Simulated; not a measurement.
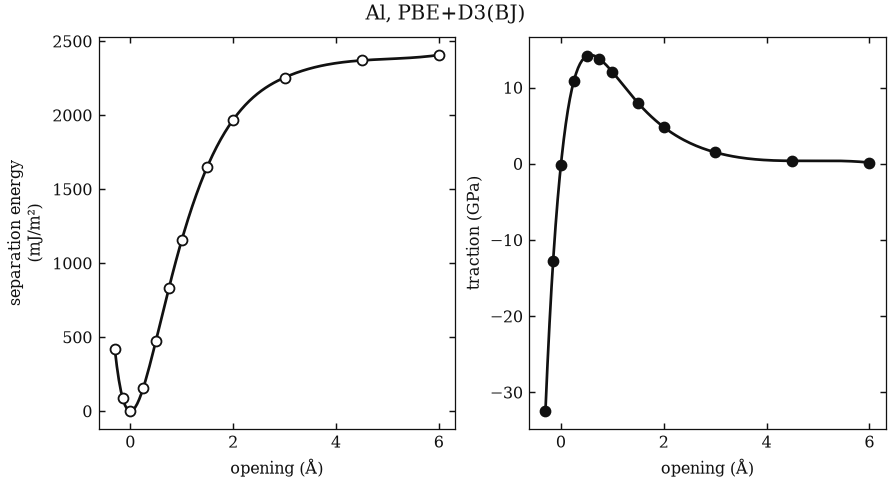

Calculation: rigid opening of a crystal across a plane by lengthening cell vector c along the normal, one cut a cell, unrelaxed, by plane-wave density functional theory with PAW datasets, free energies less that of the undisturbed cell; scalar-relativistic. Level: PBE with D3(BJ), no spin polarisation.

```
          setting                          value
      wave cutoff                         420 eV
           k mesh                        24×24×5
      occupations                       Gaussian
   smearing width                        0.15 eV
          k shift         (0, 0, 0) (mesh steps)
            start                        relaxed
height of the cut  0 (fraction of cell vector c)
```

The given structure:
```yaml
crystal:
  lattice:
    - [1.99136, -1.99136, 0.00000]
    - [1.99136, 0.00000, -1.99136]
    - [7.96545, 7.96545, 7.96545]
  atoms:
    - { symbol: Al, position: [0.66667, 0.66667, 0.08332] }
    - { symbol: Al, position: [0.00000, 0.00000, 0.91665] }
    - { symbol: Al, position: [0.33333, 0.33333, 0.24998] }
    - { symbol: Al, position: [0.66667, 0.66667, 0.58332] }
    - { symbol: Al, position: [0.00000, 0.00000, 0.41665] }
    - { symbol: Al, position: [0.33333, 0.33333, 0.74998] }
```

**Figure.** Separation energy and traction against opening for Al, space group Fm-3m (No. 225).

The energy levels off at about 2410 mJ/m², the work of separating the two rigid halves, or 1200 mJ/m² for each new face on average. The energy rises on both sides of the starting structure, which is therefore the lowest of these points. The separation energy is 418.1 mJ/m² at opening −0.30 Å and 2406.4 mJ/m² at 6.00 Å; the lowest computed point is at opening 0.00 Å (0.0 mJ/m²), in a single well. The traction goes from −32.46 GPa at opening −0.30 Å to 0.15 GPa at 6.00 Å, not monotonically, with a high of 14.12 GPa at 0.50 Å. The greatest sampled traction is 14.1 GPa.

Cost: 12 of the runs behind this (PBE+D3(BJ) single point; inputs of 6 atoms) needed 4.9 to 8.3 s of wall time each (median 6.5 s), on 2 threads of Intel Xeon 6975P-C (Granite Rapids). Launch command: `dft run input.yaml --threads 2 --pin off --max-ram 5120MiB --backend cpu --events-out ev --progress --plain --runs-dir out`. The hosts were shared, so the times are rough. The program was a development build.
